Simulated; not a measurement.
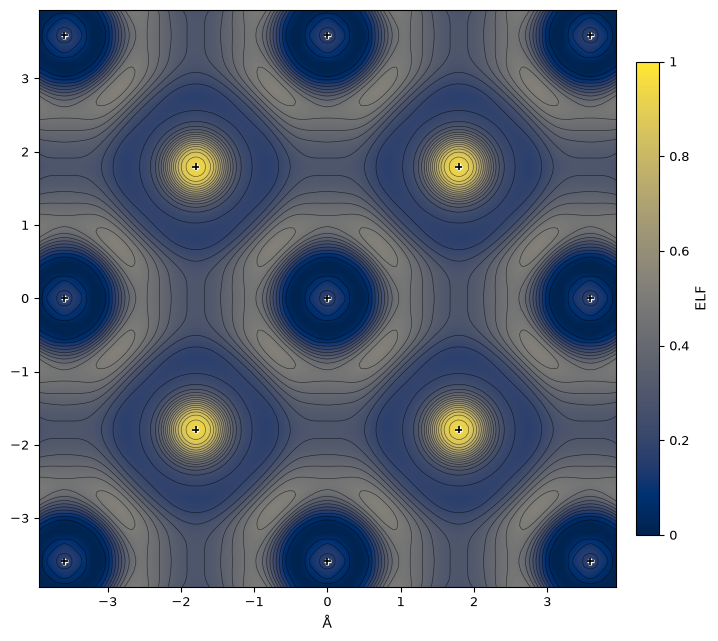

The electron localisation function on a plane through atoms (crosses mark nuclei in the plane).

Method: DFT LDA, scalar-relativistic, plane waves, PAW.

Candidates:
A. AlCu3, a = 3.59 Å, b = 3.59 Å, c = 3.59 Å, α = 90.00°, β = 90.00°, γ = 90.00°. Space group Pm-3m; a structure from a database of computed crystals, not necessarily the ambient phase; computed without spin polarisation.
B. InGaAs2 (slab), a = 4.21 Å, b = 4.21 Å, c = 25.62 Å, α = 90.00°, β = 90.00°, γ = 90.00°. Not relaxed (largest force component 0.4 eV/Å).

Which system is this?

Answer. Candidate A: AlCu3 on the (001) plane of the conventional cell, which holds Al and Cu. Al–Cu (2.54 Å): the ELF is about 0.40 at the midpoint.

Timing: of two timed runs behind this, the shorter took 53 s of wall time and the longer 65 s, on one thread of Intel Xeon 6975P-C (Granite Rapids) or Intel Xeon Platinum 8488C (Sapphire Rapids). Shared hosts; development build.
